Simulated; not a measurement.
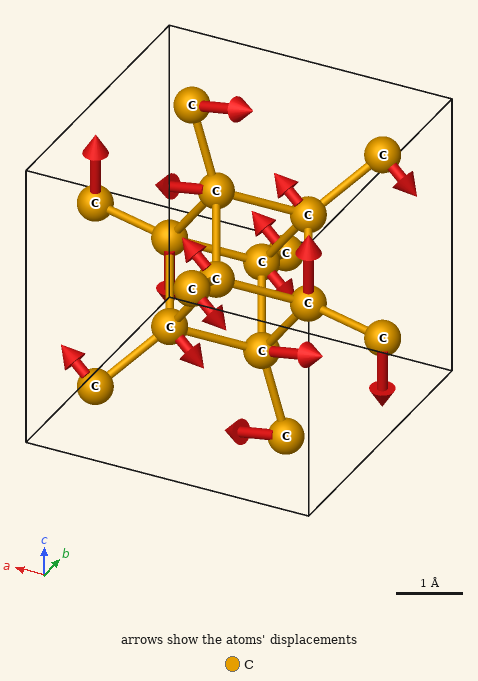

One vibrational mode of a crystal of C at the zone centre. Displacements are drawn as red arrows; their common scale and sign are arbitrary. The picture is a ball-and-stick view of the conventional cell (2 times the calculation's cell), seen from a free direction. Lengths and directions refer to the drawn axes.

All numbers below come from DFT LDA, scalar-relativistic, plane waves, PAW. Settings: plane-wave cutoff 420 eV; k-point mesh 8 × 8 × 8; occupations gaussian; smearing width 0.05 eV; no spin polarisation.

Frequencies are those without the non-analytic (LO–TO) term.

### Describe the mode and give its frequency.

This is the T₁g mode (triply degenerate; one member of the set is drawn) at 815 cm⁻¹, optical level 2 of 9, counted from below, silent by symmetry (neither infrared- nor Raman-active). Atoms of one kind move against one another, with no net shift of their sublattice; the C–C bond lengths don't change to first order, so for these it is a bending, tilting or sliding motion.

Timing: a run of the LDA phonon calculation behind this took 38 s of wall time on 2 threads of Intel Xeon at 2.5 GHz (Skylake/Cascade Lake), with a peak memory of 0.52 GiB. The host was shared with other jobs. The program was a development build.
